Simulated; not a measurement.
# Calculations on Ti6O

**1. Relaxation**

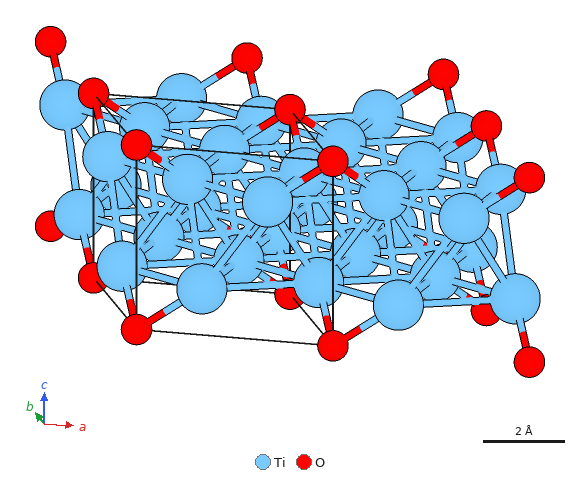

Starting structure of solid Ti$_{6}$O (set up in P-31m). The picture is a ball-and-stick view of the cell of the calculation, repeated 2 × 2 × 1 with one cell outlined, seen slightly off an axis.

The calculation used an electronic-structure code, DFT PBE, scalar-relativistic, plane waves, PAW.

The input:
```yaml
crystal:
  lattice:
    - [5.1299998608, 0.0, 0.0]
    - [-2.5649999304, 4.4427102009, 0.0]
    - [0.0, 0.0, 4.74]
  atoms:
    - { symbol: Ti, position: [0.333, 0.0, 0.25] }
    - { symbol: Ti, position: [0.0, 0.333, 0.25] }
    - { symbol: Ti, position: [0.667, 0.667, 0.25] }
    - { symbol: Ti, position: [0.0, 0.667, 0.75] }
    - { symbol: Ti, position: [0.667, 0.0, 0.75] }
    - { symbol: Ti, position: [0.333, 0.333, 0.75] }
    - { symbol: O, position: [0.0, 0.0, 0.0] }
basis:
  ecutwfc: 420
kpoints:
  mp_grid: { grid: [12, 12, 8] }
hamiltonian:
  xc: pbe
scf:
  occupations: { method: gaussian, width: 0.1 }
output:
  forces: true
  stress: true
  eigenvalues: true
relax:
  adjacent_minimum: "off"
  f_tol: 0.005
  max_steps: 80
  cell: { stress_tol: 0.05 }
```

Launched with:
```bash
dft run input.yaml --threads 4 --pin off --max-ram 10240MiB --backend cpu --events-out ev --progress --plain --runs-dir out
```

What does the optimiser find from here?

Answer. The largest moves relative to the cell, 0.050 Å, are those of Ti1, Ti2, Ti3, Ti4, Ti5 and Ti6. Ti4 goes roughly along [0 1 −3]. O stays in place. The drawn cell changes as follows: a = b 5.130 → 5.115 Å (−0.3 %), c 4.740 → 4.749 Å (+0.2 %); the volume changes by −0.4 %. Among the contacts that change: Ti1–Ti5 2.925 → 3.016 Å, Ti1–Ti4 2.921 → 2.838 Å, Ti1–Ti4 (another image) 2.921 → 2.997 Å, Ti1–Ti5 (another image) 2.925 → 2.858 Å. The space group stays P-31m (No. 162). The energy falls by 10.8 meV per atom in 4 accepted moves (5 points after the start). The largest force component goes from 0.48 to 0.0044 eV/Å. The pressure goes from −0.23 to −0.03 GPa. The SCF was repeated once at an unchanged geometry on a basis and grid sized afresh for the cell, which shifted the energy by less than 0.05 meV per atom at most. Cost: 32 s on 4 threads of Intel(R) Xeon(R) 6975P-C (Granite Rapids), on a shared host, peak memory 0.86 GiB.

Step by step:

```csv
step,"E − E(0), meV/atom","largest force component, eV/Å","pressure, GPa","volume, Å³/atom",note
0,0.00,0.4827,-0.23,15.433,
1,-2.38,0.2867,2.80,15.127,
2,-10.70,0.0578,-0.10,15.383,
3,-10.88,0.0111,0.07,15.360,
4,-10.87,0.0045,-0.03,15.372,
5,-10.83,0.0044,-0.03,15.372,"same geometry, new basis"
```

**2. Relaxation**

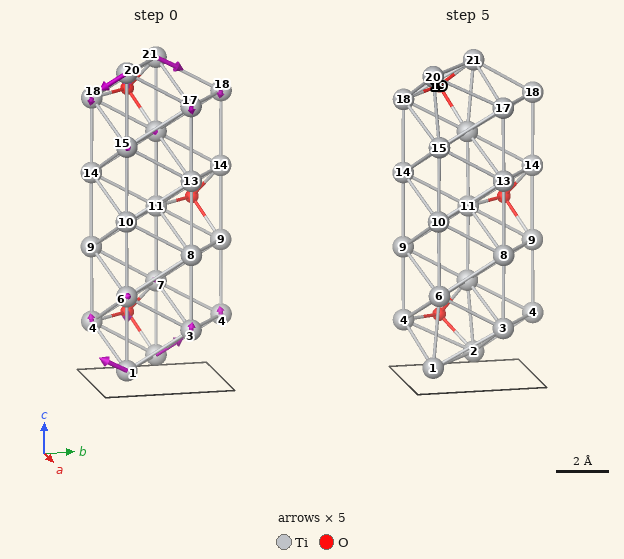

The structure of a slab of composition Ti₆O (cut from the P-31m phase) before (left) and after (right) a relaxation, at one scale. The purple arrows give the displacements, magnified 5 times.

Style: ball-and-stick. Shown: the cell of the calculation, outlined in the plane, without the vacuum (origin shifted), slightly off an axis.

Case: (1 0 0) slab, atoms relaxed. The slab is the (1 0 0) face of Ti6O.

All numbers below come from an electronic-structure code, DFT PBE, scalar-relativistic, plane waves, PAW.

Input file:
```yaml
crystal:
  lattice:
    - [4.7492081195, 0.0, 0.0]
    - [0.0, 5.114891963, 0.0]
    - [0.0, 0.0, 26.7929014453]
  atoms:
    - { symbol: Ti, position: [0.7397348328, 0.3344302408, 0.2799248904] }
    - { symbol: Ti, position: [0.2602651672, 0.6655697592, 0.2799248904] }
    - { symbol: Ti, position: [0.7397348328, 0.8311395183, 0.3346716429] }
    - { symbol: Ti, position: [0.2602651672, 0.1688604817, 0.3346716429] }
    - { symbol: O, position: [0.0, 0.5, 0.3346716429] }
    - { symbol: Ti, position: [0.7397348328, 0.3344302408, 0.3894183954] }
    - { symbol: Ti, position: [0.2602651672, 0.6655697592, 0.3894183954] }
    - { symbol: Ti, position: [0.7397348328, 0.8344302408, 0.4452532475] }
    - { symbol: Ti, position: [0.2602651672, 0.1655697592, 0.4452532475] }
    - { symbol: Ti, position: [0.7397348328, 0.3311395183, 0.5] }
    - { symbol: Ti, position: [0.2602651672, 0.6688604817, 0.5] }
    - { symbol: O, position: [0.0, 0.0, 0.5] }
    - { symbol: Ti, position: [0.7397348328, 0.8344302408, 0.5547467525] }
    - { symbol: Ti, position: [0.2602651672, 0.1655697592, 0.5547467525] }
    - { symbol: Ti, position: [0.7397348328, 0.3344302408, 0.6105816046] }
    - { symbol: Ti, position: [0.2602651672, 0.6655697592, 0.6105816046] }
    - { symbol: Ti, position: [0.7397348328, 0.8311395183, 0.6653283571] }
    - { symbol: Ti, position: [0.2602651672, 0.1688604817, 0.6653283571] }
    - { symbol: O, position: [0.0, 0.5, 0.6653283571] }
    - { symbol: Ti, position: [0.7397348328, 0.3344302408, 0.7200751096] }
    - { symbol: Ti, position: [0.2602651672, 0.6655697592, 0.7200751096] }
basis:
  ecutwfc: 420
kpoints:
  mp_grid: { grid: [7, 7, 1] }
hamiltonian:
  xc: pbe
scf:
  occupations: { method: gaussian, width: 0.1 }
output:
  forces: true
  eigenvalues: true
  write_density: true
  write_potential: true
  elf: true
  volumetric_format: npy
relax:
  adjacent_minimum: "off"
  f_tol: 0.02
  max_steps: 60
efield:
  axis: 3
  dipole_correction: true
  ramp_width: 0.04
```

Run as
```bash
dft run input.yaml --threads 4 --pin off --max-ram 10240MiB --backend cpu --events-out ev --progress --plain --runs-dir out
```

> Summarise the run.

Over 5 geometry steps the energy falls by 0.621 eV per cell of the calculation. The largest force component goes from 0.81 to 0.011 eV/Å. The largest moves, 0.26 Å, are those of Ti1, Ti2, Ti20 and Ti21. Ti2 goes at 62° to the normal (+c side). By element the largest moves are Ti 0.26 Å, O 0.10 Å. The cell doesn't change. Near-neighbour distances that change, for instance: Ti1–Ti2 2.838 → 3.166 Å, Ti1–Ti2 (another image) 2.997 → 3.238 Å, Ti17–Ti20 2.963 → 2.730 Å, Ti17–Ti20 (another image) 2.934 → 3.115 Å. Bond angles that change, for instance: Ti20–O19–Ti21 91.2° → 104.7°, Ti15–O19–Ti21 180.0° → 169.1°, Ti17–O19–Ti18 180.0° → 171.2°. Cost: 4.3 min on 4 threads of Intel(R) Xeon(R) 6975P-C (Granite Rapids), on a shared host, peak memory 3 GiB.

**3. A change**

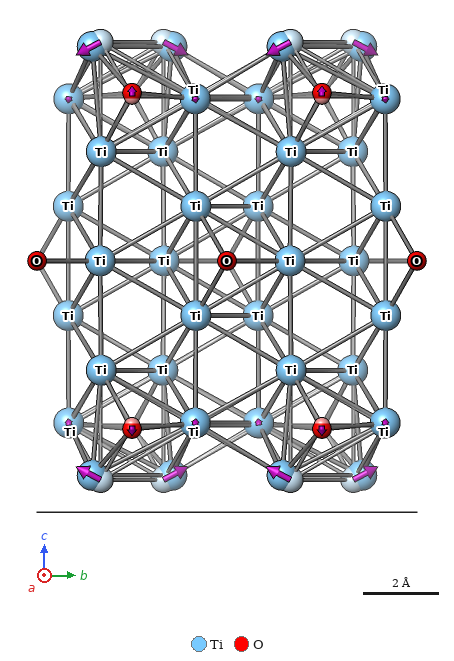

A (1 0 0) slab of Ti₆O as cut from the relaxed bulk, drawn pale, and a changed version of it, drawn solid. The purple arrows show how the atoms are displaced, magnified 3 times. Style: ball-and-stick. Shown: the 1 × 2 repeat of the cell, outlined in the plane, without the vacuum, along the a axis.

These are results of an electronic-structure code, DFT PBE, scalar-relativistic, plane waves, PAW, not measurements. Settings: plane-wave cutoff 420 eV; occupations gaussian; smearing width 0.1 eV; no spin polarisation. The k-mesh is chosen for each cell (7×7×8, 7×7×1).

Q: Describe the change and its computed effect.

A: The atoms of the slab are relaxed at the bulk's in-plane cell. The surface energy (mean of the two faces) falls from 2.19 to 1.98 J/m². The top spacing, between the Ti2 and Ti2O planes, goes from 1.47 to 1.36 Å (−7.5 %), the bottom one (Ti2 to Ti2O) from 1.47 to 1.36 Å (−7.5 %). The cell doesn't change. The largest moves relative to the layer's centre, 0.26 Å, are those of Ti atoms. By element the largest moves are Ti 0.26 Å, O 0.10 Å. Near-neighbour distances before and after: Ti–Ti 2.838 → 2.776 to 3.166 Å, Ti–Ti 2.997 → 2.890 to 3.238 Å, Ti–Ti 2.963 → 2.730 to 2.971 Å, Ti–Ti 2.934 → 2.840 to 3.115 Å.
